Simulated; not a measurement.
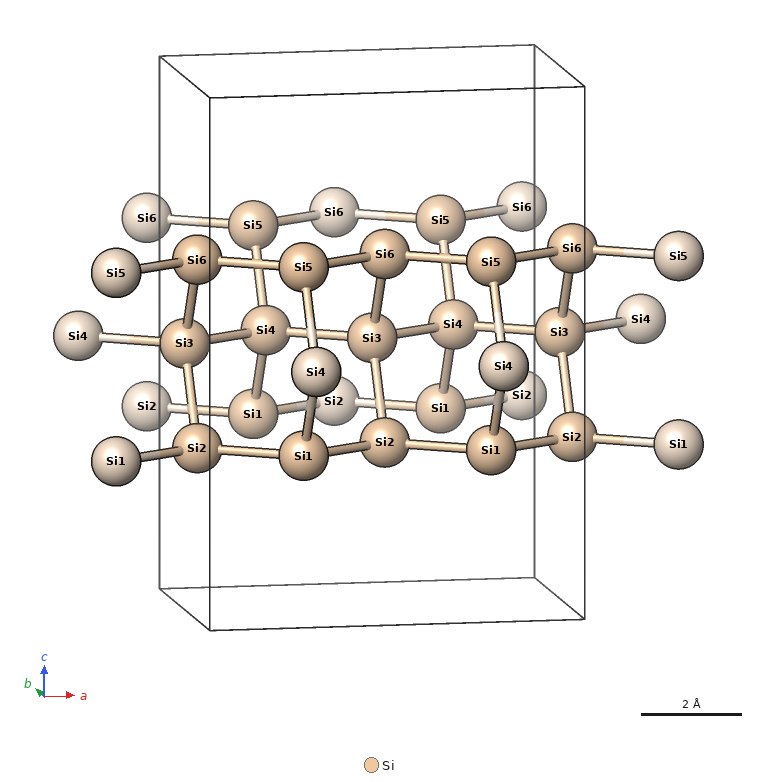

Fig. 1: The starting structure (ball-and-stick view of the 2 × 1 repeat of the cell, with the vacuum cut short, seen slightly off an axis; neighbours outside the cell are drawn fainter; atoms are numbered from 1 in the order of the input). An atom can appear more than once, as a periodic image. Near neighbours in the periodic cell (some may lie outside the picture): Si has 3 Si at 2.35 Å; Si has 4 Si at 2.35 Å.

# Geometry relaxation, with input and output: Si (part 1 of 2)

- system: Si (slab, 6 atoms in the cell)
- method: DFT PBE+D3(BJ), scalar-relativistic, plane waves, PAW, PAW set soft_1, no spin polarisation

The structure derives from an entry of the Crystallography Open Database. The input holds or restrains some coordinates. Figures and captions count atoms from 1; the log counts them from 0 in places.

## Output
```
Engine: dft, aarch64-unknown-linux-gnu
Pseudopotentials: kind: paw
Pseudopotential: Si, paw, valence charge 4, recommended cutoff 420 eV (normal), [file]
Functional definition: PBE
  parameter kappa = 0.804
  parameter beta = 0.06672455060314922
  exchange = pbe_x(kappa = kappa, mu = beta*pi^2/3)
  correlation = pbe_c(beta = beta)
Crystal: 6 atoms, lattice volume = 370.598 Å³
Basis set: ecut = 420 eV, 7261 PW (Γ), exchange–correlation on 54×80×240 points (8 copies of the dense FFT grid, shifted against one another)
Bands: 18, of which v1, the nominal top of the filled ones, is band 12 counted from 1 (11 counted from 0)
Symmetry: 4 space group operations
k-points: 20 of 48
Non-local potential: Si, projectors of the file, l = 0: 2, l = 1: 2, l = 2: 1
PAW form: soft (Blöchl's): semilocal exchange-correlation on the pseudo side does not see the compensation charge
PAW one-centre angular grid: Si, 110 points (default); XC on 64 Gauss nodes
Initial density: superposition of atomic densities (neutral atoms: chi_scale 0, normalization atom)
Initial wavefunctions: pseudopotential atomic-orbital guess
Functional: x = pbe(κ = 0.804, μ = 0.2195149727645171), c = pbe(β = 0.06672455060314922)
SCF iter   1: F=—  HF=-3813.044134 eV  |F-HF|=—  |Δ(HF+E_count)|=         —  Δρ=2.40e-2  dr2=3.62e0  ethr=3.10e-3  p=0.000 e·Å  D=3.50e-15 V/Å  ΔV_dip=-0.00 eV  dr2_dipole=4.02e-8  V_vac-E_F(+/−)=6.23/6.23 eV  ⟨swp⟩=11.6  Hψ=3142  notcnv=0
efield: sawtooth ramp at fractional position 0.9800 (placed from the atoms, in the widest stretch of the axis that holds none; the zero of the levels goes with the place), width 0.0400; the density the first Hamiltonian is built on has a dipole p = 0.000 e·Å; the dipole correction subtracts the counter field D = 3.50e-15 V/Å, which shifts the + side's vacuum level by -0.00 eV against the − side's; the planar-averaged density in the ramp window peaks in size at 5.0e-8 e/Å³
preconditioner: auto → LDOS  [metal: Δε(μ)=0.026 eV  Ē_g=7.139 eV  σ=0.050 eV  W_gap=0.29  n_scr=28 (ndim 8)  ℏωp=9.4 eV  f_vac=0.521  D(μ)=2.89/eV (n_scr^D=8)  β→1.0]
SCF iter   2: F=—  HF=-3812.337787 eV  |F-HF|=—  |Δ(HF+E_count)|=   7.06e-1  Δρ=1.02e-2  dr2=1.01e0  ethr=3.10e-3  p=0.000 e·Å  D=3.31e-6 V/Å  ΔV_dip=-0.00 eV  dr2_dipole=7.49e-7  V_vac-E_F(+/−)=4.79/4.79 eV  ⟨swp⟩=4.3  Hψ=1097  notcnv=0  defer=26
SCF iter   3: F=—  HF=-3812.200430 eV  |F-HF|=—  |Δ(HF+E_count)|=   1.37e-1  Δρ=2.56e-3  dr2=1.18e-1  ethr=3.10e-3  p=0.000 e·Å  D=2.46e-6 V/Å  ΔV_dip=-0.00 eV  dr2_dipole=3.68e-8  V_vac-E_F(+/−)=5.11/5.11 eV  ⟨swp⟩=3.0  Hψ=697  notcnv=0  defer=26
SCF iter   4: F=—  HF=-3812.182934 eV  |F-HF|=—  |Δ(HF+E_count)|=   1.75e-2  Δρ=8.59e-4  dr2=1.29e-2  ethr=4.94e-4  p=-0.000 e·Å  D=-1.06e-6 V/Å  ΔV_dip=0.00 eV  dr2_dipole=2.25e-9  V_vac-E_F(+/−)=4.95/4.95 eV  ⟨swp⟩=3.0  Hψ=655  notcnv=0  defer=27
SCF iter   5: F=—  HF=-3812.180668 eV  |F-HF|=—  |Δ(HF+E_count)|=   2.27e-3  Δρ=3.64e-4  dr2=1.20e-3  ethr=5.37e-5  p=-0.000 e·Å  D=-1.33e-7 V/Å  ΔV_dip=0.00 eV  dr2_dipole=1.74e-9  V_vac-E_F(+/−)=4.83/4.83 eV  ⟨swp⟩=2.5  Hψ=565  notcnv=0  defer=27
SCF iter   6: F=—  HF=-3812.180523 eV  |F-HF|=—  |Δ(HF+E_count)|=   1.45e-4  Δρ=1.06e-4  dr2=1.16e-4  ethr=4.99e-6  p=-0.000 e·Å  D=-4.48e-7 V/Å  ΔV_dip=0.00 eV  dr2_dipole=6.97e-10  V_vac-E_F(+/−)=4.78/4.78 eV  ⟨swp⟩=2.6  Hψ=583  notcnv=0  defer=27
SCF iter   7: F=-3812.180516 eV  HF=-3812.180518 eV  |F-HF|=1.59e-6  |Δ(HF+E_count)|=   5.01e-6  Δρ=2.06e-5  dr2=4.14e-6  ethr=9.38e-8  p=0.000 e·Å  D=4.17e-7 V/Å  ΔV_dip=-0.00 eV  dr2_dipole=1.33e-10  V_vac-E_F(+/−)=4.76/4.76 eV  ⟨swp⟩=14.8  Hψ=2834  notcnv=0
SCF 1 converged in 7 iterations: F = -3812.180516 eV  dr2 = 4.14e-6
  greatest PAW one-centre occupation: 0.660 electrons in one spin orbital (limit 2), on the Si atom at site 5 (counted from 0), in its partial waves of l = 0
relax step   1: F+E_penalty+E_count = -3812.18051621 eV  Δ(F+E_penalty+E_count) = +0.000e0 eV  max|allowed force component| = 4.932e-1 eV/Å  Δτ_max = 0.0000 Å  (7 SCF iters, dr2 threshold 2.25e-5 eV, accepted)
Initial density: handed on by an earlier stage of this run
Initial wavefunctions: those handed on with the density
iter 1 solved again at ethr=2.17e-4 eV; its pass at ethr=3.10e-3 eV (dr2=5.20e-2 eV) is discarded
SCF iter   1: F=—  HF=-3812.229113 eV  |F-HF|=—  |Δ(HF+E_count)|=         —  Δρ=2.01e-3  dr2=3.91e-2  ethr=2.17e-4  p=0.000 e·Å  D=4.17e-7 V/Å  ΔV_dip=-0.00 eV  dr2_dipole=8.38e-3  V_vac-E_F(+/−)=4.79/4.79 eV  ⟨swp⟩=1.4  Hψ=1787  notcnv=0  defer=25
efield: sawtooth ramp at fractional position 0.9800 (handed on by an earlier solve), width 0.0400; the density the first Hamiltonian is built on has a dipole p = 0.000 e·Å; the dipole correction subtracts the counter field D = 4.17e-7 V/Å, which shifts the + side's vacuum level by -0.00 eV against the − side's; the planar-averaged density in the ramp window peaks in size at 7.0e-7 e/Å³
preconditioner: auto → LDOS  [metal: Δε(μ)=0.021 eV  Ē_g=6.985 eV  σ=0.050 eV  W_gap=0.23  n_scr=28 (ndim 8)  ℏωp=9.4 eV  f_vac=0.542  D(μ)=7.15/eV (n_scr^D=38)  β→1.0]
SCF iter   2: F=—  HF=-3812.225569 eV  |F-HF|=—  |Δ(HF+E_count)|=   3.54e-3  Δρ=1.09e-3  dr2=1.76e-2  ethr=1.63e-4  p=0.004 e·Å  D=1.75e-3 V/Å  ΔV_dip=-0.03 eV  dr2_dipole=4.77e-3  V_vac-E_F(+/−)=4.76/4.79 eV  ⟨swp⟩=3.3  Hψ=668  notcnv=0  defer=25
SCF iter   3: F=—  HF=-3812.223927 eV  |F-HF|=—  |Δ(HF+E_count)|=   1.64e-3  Δρ=1.66e-4  dr2=2.76e-4  ethr=7.32e-5  p=0.001 e·Å  D=7.15e-4 V/Å  ΔV_dip=-0.01 eV  dr2_dipole=1.79e-6  V_vac-E_F(+/−)=4.77/4.78 eV  ⟨swp⟩=2.5  Hψ=524  notcnv=0  defer=25
SCF iter   4: F=—  HF=-3812.223899 eV  |F-HF|=—  |Δ(HF+E_count)|=   2.78e-5  Δρ=4.73e-5  dr2=1.62e-5  ethr=1.15e-6  p=0.002 e·Å  D=8.09e-4 V/Å  ΔV_dip=-0.01 eV  dr2_dipole=2.46e-8  V_vac-E_F(+/−)=4.77/4.78 eV  ⟨swp⟩=2.1  Hψ=588  notcnv=0  defer=25
SCF iter   5: F=-3812.223897 eV  HF=-3812.223905 eV  |F-HF|=8.14e-6  |Δ(HF+E_count)|=   6.47e-6  Δρ=2.07e-5  dr2=9.58e-6  ethr=6.34e-8  p=0.002 e·Å  D=8.93e-4 V/Å  ΔV_dip=-0.02 eV  dr2_dipole=8.94e-7  V_vac-E_F(+/−)=4.76/4.78 eV  ⟨swp⟩=13.7  Hψ=2486  notcnv=0
SCF 2 converged in 5 iterations: F = -3812.223897 eV  dr2 = 9.58e-6
  greatest PAW one-centre occupation: 0.660 electrons in one spin orbital (limit 2), on the Si atom at site 1 (counted from 0), in its partial waves of l = 0
relax step   2: F+E_penalty+E_count = -3812.22389708 eV  Δ(F+E_penalty+E_count) = -4.338e-2 eV  max|allowed force component| = 1.244e-1 eV/Å  Δτ_max = 0.0843 Å  (5 SCF iters, dr2 threshold 1.52e-5 eV, accepted)
SCF iter   1: F=—  HF=-3812.236813 eV  |F-HF|=—  |Δ(HF+E_count)|=         —  Δρ=1.75e-3  dr2=3.11e-2  ethr=1.10e-3  p=0.002 e·Å  D=8.93e-4 V/Å  ΔV_dip=-0.02 eV  dr2_dipole=6.46e-3  V_vac-E_F(+/−)=4.79/4.80 eV  ⟨swp⟩=4.2  Hψ=1254  notcnv=0  defer=25
efield: sawtooth ramp at fractional position 0.9800 (handed on by an earlier solve), width 0.0400; the density the first Hamiltonian is built on has a dipole p = 0.002 e·Å; the dipole correction subtracts the counter field D = 8.93e-4 V/Å, which shifts the + side's vacuum level by -0.02 eV against the − side's; the planar-averaged density in the ramp window peaks in size at 6.9e-7 e/Å³
preconditioner: auto → LDOS  [metal: Δε(μ)=0.025 eV  Ē_g=7.037 eV  σ=0.050 eV  W_gap=0.27  n_scr=28 (ndim 8)  ℏωp=9.4 eV  f_vac=0.546  D(μ)=6.46/eV (n_scr^D=30)  β→1.0]
SCF iter   2: F=—  HF=-3812.234301 eV  |F-HF|=—  |Δ(HF+E_count)|=   2.51e-3  Δρ=9.61e-4  dr2=1.65e-2  ethr=1.30e-4  p=0.006 e·Å  D=2.81e-3 V/Å  ΔV_dip=-0.05 eV  dr2_dipole=5.51e-3  V_vac-E_F(+/−)=4.75/4.80 eV  ⟨swp⟩=3.4  Hψ=811  notcnv=0  defer=26
SCF iter   3: F=—  HF=-3812.233045 eV  |F-HF|=—  |Δ(HF+E_count)|=   1.26e-3  Δρ=1.86e-4  dr2=5.34e-4  ethr=6.86e-5  p=0.003 e·Å  D=1.59e-3 V/Å  ΔV_dip=-0.03 eV  dr2_dipole=4.95e-5  V_vac-E_F(+/−)=4.77/4.80 eV  ⟨swp⟩=2.4  Hψ=494  notcnv=0  defer=26
SCF iter   4: F=—  HF=-3812.232954 eV  |F-HF|=—  |Δ(HF+E_count)|=   9.17e-5  Δρ=6.35e-5  dr2=4.04e-5  ethr=2.23e-6  p=0.003 e·Å  D=1.48e-3 V/Å  ΔV_dip=-0.03 eV  dr2_dipole=5.38e-6  V_vac-E_F(+/−)=4.77/4.79 eV  ⟨swp⟩=2.5  Hψ=567  notcnv=0  defer=26
SCF iter   5: F=—  HF=-3812.232957 eV  |F-HF|=—  |Δ(HF+E_count)|=   3.15e-6  Δρ=2.07e-5  dr2=8.19e-6  ethr=1.68e-7  p=0.003 e·Å  D=1.46e-3 V/Å  ΔV_dip=-0.03 eV  dr2_dipole=4.08e-7  V_vac-E_F(+/−)=4.76/4.79 eV  ⟨swp⟩=2.7  Hψ=617  notcnv=0  defer=26
SCF iter   6: F=-3812.232956 eV  HF=-3812.232957 eV  |F-HF|=8.23e-8  |Δ(HF+E_count)|=   3.46e-7  Δρ=5.17e-6  dr2=4.19e-7  ethr=4.03e-9  p=0.003 e·Å  D=1.49e-3 V/Å  ΔV_dip=-0.03 eV  dr2_dipole=4.91e-8  V_vac-E_F(+/−)=4.76/4.79 eV  ⟨swp⟩=13.2  Hψ=2367  notcnv=0
SCF 3 converged in 6 iterations: F = -3812.232956 eV  dr2 = 4.19e-7
  greatest PAW one-centre occupation: 0.661 electrons in one spin orbital (limit 2), on the Si atom at site 1 (counted from 0), in its partial waves of l = 0
relax step   3: F+E_penalty+E_count = -3812.23295648 eV  Δ(F+E_penalty+E_count) = -9.059e-3 eV  max|allowed force component| = 1.366e-2 eV/Å  Δτ_max = 0.0691 Å  (6 SCF iters, dr2 threshold 9.68e-7 eV, accepted)
iter 1 solved again at ethr=1.81e-9 eV; its pass at ethr=3.10e-3 eV (dr2=4.36e-7 eV) is discarded
SCF iter   1: F=—  HF=-3812.232989 eV  |F-HF|=—  |Δ(HF+E_count)|=         —  Δρ=5.34e-6  dr2=4.34e-7  ethr=1.81e-9  p=0.003 e·Å  D=1.49e-3 V/Å  ΔV_dip=-0.03 eV  dr2_dipole=5.65e-8  V_vac-E_F(+/−)=4.76/4.79 eV  ⟨swp⟩=1.0  Hψ=1200  notcnv=0
efield: sawtooth ramp at fractional position 0.9800 (handed on by an earlier solve), width 0.0400; the density the first Hamiltonian is built on has a dipole p = 0.003 e·Å; the dipole correction subtracts the counter field D = 1.49e-3 V/Å, which shifts the + side's vacuum level by -0.03 eV against the − side's; the planar-averaged density in the ramp window peaks in size at 7.0e-7 e/Å³
preconditioner: auto → LDOS  [metal: Δε(μ)=0.012 eV  Ē_g=7.025 eV  σ=0.050 eV  W_gap=0.13  n_scr=28 (ndim 8)  ℏωp=9.4 eV  f_vac=0.545  D(μ)=6.83/eV (n_scr^D=38)  β→1.0]
SCF iter   2: F=—  HF=-3812.232957 eV  |F-HF|=—  |Δ(HF+E_count)|=   3.19e-5  Δρ=3.12e-6  dr2=1.55e-7  ethr=1.81e-9  p=0.003 e·Å  D=1.52e-3 V/Å  ΔV_dip=-0.03 eV  dr2_dipole=4.96e-9  V_vac-E_F(+/−)=4.76/4.79 eV  ⟨swp⟩=2.2  Hψ=570  notcnv=0
SCF iter   3: F=-3812.232957 eV  HF=-3812.232957 eV  |F-HF|=3.97e-9  |Δ(HF+E_count)|=   1.19e-8  Δρ=1.59e-6  dr2=3.11e-8  ethr=4.17e-10  p=0.003 e·Å  D=1.53e-3 V/Å  ΔV_dip=-0.03 eV  dr2_dipole=6.78e-10  V_vac-E_F(+/−)=4.76/4.79 eV  ⟨swp⟩=6.0  Hψ=1482  notcnv=0
SCF 4 converged in 3 iterations: F = -3812.232957 eV  dr2 = 3.11e-8
relax step   4: F+E_penalty+E_count = -3812.23295672 eV  Δ(F+E_penalty+E_count) = -2.450e-7 eV  max|allowed force component| = 1.360e-2 eV/Å  Δτ_max = 0.0000 Å  (3 SCF iters, accepted)
```

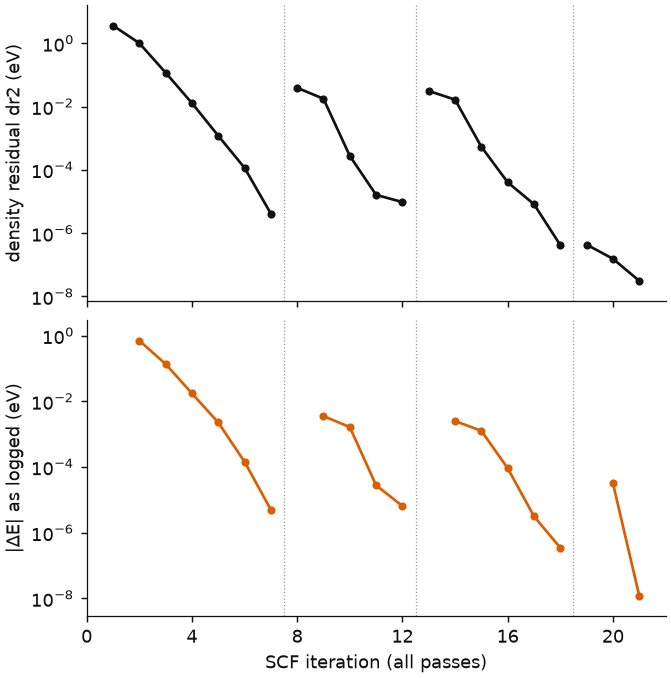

Fig. 2: Convergence of the self-consistent field: density residual dr2 and size of the energy change against the SCF iteration. The dotted lines part the SCF passes of the relaxation: geometry steps, rejected trials and re-solves on a re-selected basis. The passes take 7, 5, 6 and 3 iterations.

Timing: a run of the PBE+D3(BJ) relaxation behind this (6 atoms in its input) took 46 s on one thread of Arm Neoverse V2, with a peak memory of 0.47 GiB. The command was `dft run input.yaml --threads 1 --pin off --max-ram 3072MiB --backend cpu --events-out ev --progress --plain --runs-dir out`. The host was shared, so the time is rough. The program was a development build.
